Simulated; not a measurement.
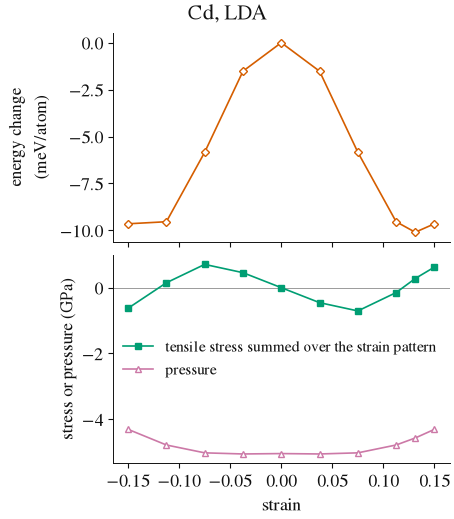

The picture above shows the energy change, tensile stress summed over the strain pattern and pressure against strain for Cd, space group Im-3m (No. 229).

Cell as given: a = 3.091 Å, b = 3.091 Å, c = 3.091 Å, α = 109.47°, β = 109.47°, γ = 109.47°; 1 atom.

Computed with an electronic-structure code: homogeneous strain of a crystal along one Voigt pattern with engineering shear, fractional coordinates fixed, by plane-wave density functional theory with PAW datasets, free energies less that of the undisturbed cell, pressure positive in compression; scalar-relativistic. Level: LDA, no spin polarisation.

- wave cutoff: 420 eV
- k mesh: 18×18×18
- occupations: Gaussian
- smearing width: 0.15 eV
- k shift: (0, 0, 0) (mesh steps)
- start: as given
- strain pattern: (0, 0, 0, 0, 0, 1) (xx yy zz yz xz xy with engineering shear)

The points at strain −0.1125, −0.0375, 0.075 and 0.15 follow from computed ones by symmetry.

The numbers behind the figure:

```json
{"strain": "-0.1500", "energy change (meV/atom)": "-9.65", "tensile stress summed over the strain pattern (GPa)": "-0.626", "pressure (GPa)": "-4.311"}
{"strain": "-0.1125", "energy change (meV/atom)": "-9.54", "tensile stress summed over the strain pattern (GPa)": "0.149", "pressure (GPa)": "-4.787"}
{"strain": "-0.0750", "energy change (meV/atom)": "-5.84", "tensile stress summed over the strain pattern (GPa)": "0.708", "pressure (GPa)": "-5.026"}
{"strain": "-0.0375", "energy change (meV/atom)": "-1.52", "tensile stress summed over the strain pattern (GPa)": "0.456", "pressure (GPa)": "-5.060"}
{"strain": "0.0000", "energy change (meV/atom)": "0.00", "tensile stress summed over the strain pattern (GPa)": "0.000", "pressure (GPa)": "-5.048"}
{"strain": "0.0375", "energy change (meV/atom)": "-1.52", "tensile stress summed over the strain pattern (GPa)": "-0.456", "pressure (GPa)": "-5.060"}
{"strain": "0.0750", "energy change (meV/atom)": "-5.84", "tensile stress summed over the strain pattern (GPa)": "-0.708", "pressure (GPa)": "-5.026"}
{"strain": "0.1125", "energy change (meV/atom)": "-9.54", "tensile stress summed over the strain pattern (GPa)": "-0.149", "pressure (GPa)": "-4.787"}
{"strain": "0.1312", "energy change (meV/atom)": "-10.10", "tensile stress summed over the strain pattern (GPa)": "0.278", "pressure (GPa)": "-4.574"}
{"strain": "0.1500", "energy change (meV/atom)": "-9.65", "tensile stress summed over the strain pattern (GPa)": "0.626", "pressure (GPa)": "-4.311"}
```

Keep in mind: reference crystal is not relaxed.

Run times: 6 of the runs behind this (LDA single point) needed 4.9 to 23 s of wall time each (median 15 s), on one thread (processor not recorded). Launch command: `dft run input.yaml --threads 1 --pin off --max-ram 1228MiB --backend cpu --events-out ev --progress --plain --runs-dir out`. The program was a development build.
